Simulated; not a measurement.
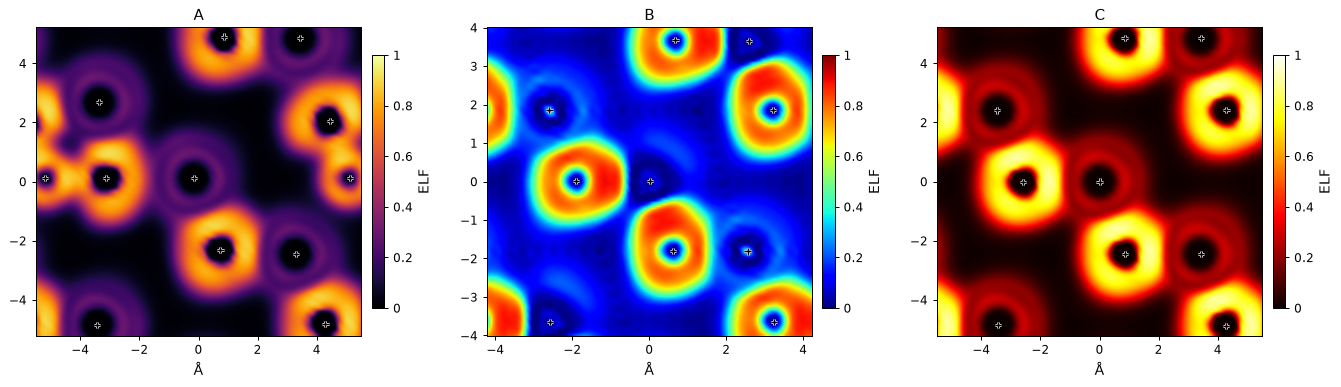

The electron localisation function of 3 systems, each on a plane through atoms (crosses mark nuclei in the plane).

Theory: DFT PBE, scalar-relativistic, plane waves, PAW.

System 1: In15P17 (cell charge +1, with a compensating background) (cell with a defect), the (001) plane of the calculation cell. Spin-polarised.

System 2: Al8Ga7N17 (cell with a defect), the (100) plane of the calculation cell. 

System 3: In16P16C (cell charge +1, with a compensating background) (cell with a defect), the (010) plane of the calculation cell. Spin-polarised.

### Match each panel to its system.

Panel A is system 3, In16P16C: the plane holds In, P and C. P–C (2.06 Å): the ELF peaks at about 0.90 between the atoms. Panel B is system 2, Al8Ga7N17: the plane holds Al, Ga and N. Panel C is system 1, In15P17: the plane holds In and P. In–P (2.59 Å): the ELF peaks at about 0.90 in the valence shell of P, 0.9 Å from its nucleus, and is about 0.55 at the midpoint.

Timing: 3 timed runs behind this (PBE relaxation; inputs of 32 to 33 atoms) took 2.5 to 4.5 min of wall time each, on 4 threads of Arm Neoverse N1 or Arm Neoverse V2. The hosts were shared, and the program was a development build.
